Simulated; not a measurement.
TiAl3: several calculations on one system

### Relaxation

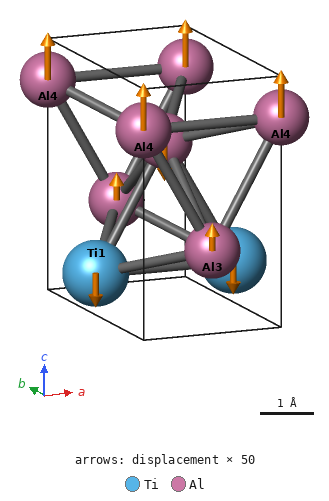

This is a relaxation of solid TiAl$_{3}$ (set up in Pmm2). The starting structure is drawn; orange arrows show the displacements (the part carried along by the change of the cell is left out), 50 times their true length.

The picture is a ball-and-stick view of the cell of the calculation, seen slightly off an axis.

Level of theory: DFT PBEsol, scalar-relativistic, plane waves, PAW.

Input file:
```yaml
crystal:
  lattice:
    - [2.839677, 0.0, 0.0]
    - [0.0, 4.681264, 0.0]
    - [0.0, 0.0, 4.900742]
  atoms:
    - { symbol: Ti, position: [0.0, 0.5, 0.165916] }
    - { symbol: Al, position: [0.5, 0.5, 0.667271] }
    - { symbol: Al, position: [0.5, 0.0, 0.330912] }
    - { symbol: Al, position: [0.0, 0.0, 0.8359] }
basis:
  ecutwfc: 420
kpoints:
  mp_grid: { grid: [14, 10, 10] }
hamiltonian:
  xc: pbesol
scf:
  occupations: { method: gaussian, width: 0.1 }
output:
  forces: true
  stress: true
  eigenvalues: true
relax:
  adjacent_minimum: "off"
  f_tol: 0.005
  max_steps: 80
  cell: { stress_tol: 0.05 }
```

Command:
```bash
dft run input.yaml --threads 1 --pin off --max-ram 2560MiB --backend cpu --events-out ev --progress --plain --runs-dir out
```

> Which element moves most?

Aluminium: up to 0.018 Å, against 0.013 Å for titanium.

> Describe the change and its energy.

Over 4 accepted moves (6 points after the start) the energy falls by 18.4 meV per cell of the calculation. The largest force component goes from 0.048 to 0.0021 eV/Å. The pressure goes from −2.44 to −0.01 GPa. The SCF was repeated twice at an unchanged geometry on a basis and grid sized afresh for the cell, which shifted the energy by 0.4 meV per cell of the calculation at most. The largest move relative to the cell is that of Al4, 0.018 Å along +c. Largest moves by element: Al 0.018 Å, Ti 0.013 Å. The volume changes by −2.4 %, with a 2.840 → 2.781 Å (−2.1 %), b 4.681 → 4.671 Å (−0.2 %), c 4.901 → 4.893 Å (−0.1 %). Some distances before and after: Al2–Al2 2.840 → 2.781 Å, Ti1–Ti1 2.840 → 2.781 Å, Al3–Al4 2.811 → 2.786 Å, Ti1–Al4 2.845 → 2.821 Å. The space group stays Pmm2 (No. 25).

### Scan

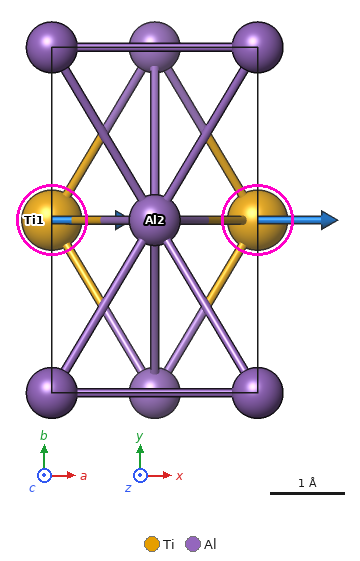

A crystal of TiAl3 (Pmm2): Ti1 (one in each cell of 4 atoms) is moved along Cartesian [1 0 0], all else fixed. The picture shows the reference cell. The blue arrows give the direction of positive displacement. The ringed atoms are those of the scanned coordinate. The picture is a ball-and-stick view of the cell of the calculation, seen along the c axis.

The calculation used DFT PBEsol, scalar-relativistic, plane waves, PAW. Set-up: plane-wave cutoff 420 eV; k-point mesh 18 × 10 × 10; occupations gaussian; smearing width 0.15 eV; no spin polarisation. Energies (free energies at the smearing named) are counted from the relaxed crystal.

Input
```yaml
crystal:
  lattice:
    - [2.7813912058, 0.0, 0.0]
    - [0.0, 4.6710700323, 0.0]
    - [0.0, 0.0, 4.8934030395]
  atoms:
    - { symbol: Ti, position: [0.0, 0.5, 0.1631682049] }
    - { symbol: Al, position: [0.5, 0.5, 0.664046524] }
    - { symbol: Al, position: [0.5, 0.0, 0.3331101826] }
    - { symbol: Al, position: [0.0, 0.0, 0.8396740885] }
basis:
  ecutwfc: 420
kpoints:
  mp_grid: { grid: [18, 10, 10] }
hamiltonian:
  xc: pbesol
scf:
  occupations: { method: gaussian, width: 0.15 }
output:
  forces: true
  stress: true
  eigenvalues: true
```

Run as
```bash
dft run input.yaml --threads 1 --pin off --max-ram 2560MiB --backend cpu --events-out ev --progress --plain --runs-dir out
```

**What energies does the calculation give (the displacement: −0.4500, −0.3375, −0.2250, −0.1125, 0.0000, 0.1125, 0.1688, 0.2250, 0.2813, 0.3375, 0.3938, 0.4500 Å)?**

```tsv
displacement (Å)	E − E(ref) (meV/cell)
−0.4500	447
−0.3375	259
−0.2250	118
−0.1125	30
0.0000	0
0.1125	30
0.1688	67
0.2250	118
0.2813	182
0.3375	259
0.3938	348
0.4500	447
```

Points that are alike by symmetry were computed once.

The lowest computed point lies at the displacement 0.00 Å (0 meV/cell). The end points stand at 447 meV/cell (−0.45 Å) and 447 meV/cell (0.45 Å). A fit over the points gives a curvature at zero of about 4.7 eV/Å². The well is symmetric. At the highest point the shortest interatomic distance is 2.62 Å, against 2.78 Å in the reference. The distortion takes the space group from Pmm2 to Pm.

### Scan

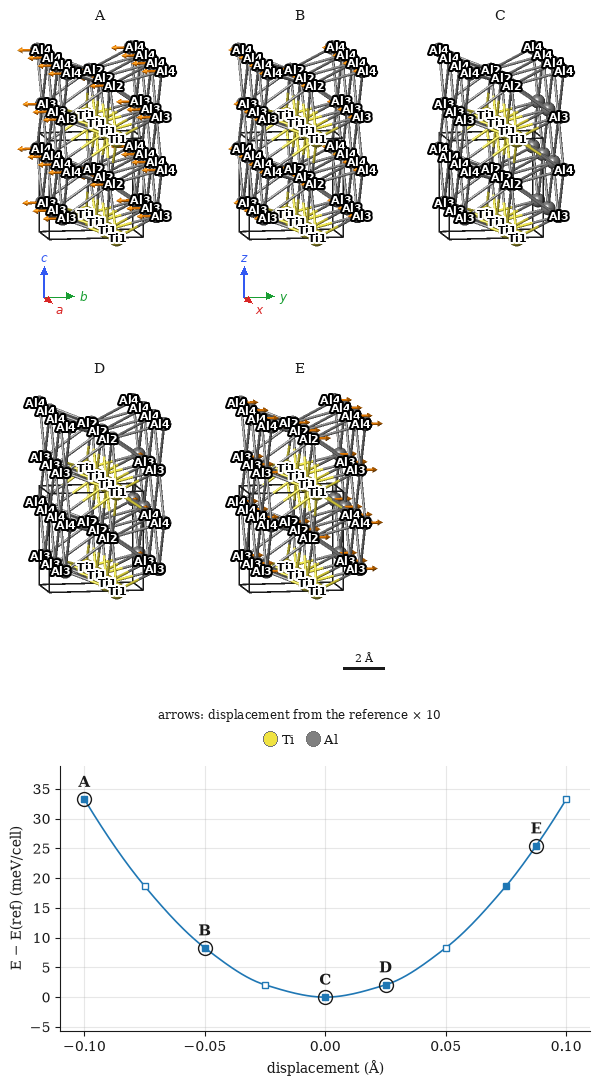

Solid TiAl3 (Pmm2): the whole Al sublattice is shifted rigidly, along Cartesian [0 1 0], all else fixed. The lettered frames are marked on the plot. Hollow markers are points alike by symmetry, not computed again. A ball-and-stick model of the cell of the calculation, repeated 3 × 1 × 2 with one cell outlined, seen slightly off an axis. Orange arrows: displacements from the reference.

Level of theory: DFT PBEsol, scalar-relativistic, plane waves, PAW. Set-up: plane-wave cutoff 420 eV; k-point mesh 18 × 10 × 10; occupations gaussian; smearing width 0.15 eV; no spin polarisation. Energies (free energies at the smearing named) are counted from the relaxed crystal.

Read off the main features of the energy profile.

Answer. The lowest computed point lies at the displacement 0.00 Å (0.0 meV/cell). At the ends of the scan the energy is 33.2 meV/cell (−0.10 Å) and 33.2 meV/cell (0.10 Å). A fit over the points gives a curvature at zero of about 6.6 eV/Å² per cell. The well is symmetric. At the highest point the shortest interatomic distance is 2.74 Å, against 2.78 Å in the reference. The distortion takes the space group from Pmm2 to Pm.

Wall-clock times with 4 atoms in the input, where recorded: PBEsol single point (13 runs), 28 to 47 s each; PBEsol cell relaxation, 2.4 min. They ran on one thread of Intel Xeon Platinum 8488C (Sapphire Rapids). The times give a sense of scale, and aren't a controlled comparison. The hosts were shared, so the times are rough. The program was a development build.
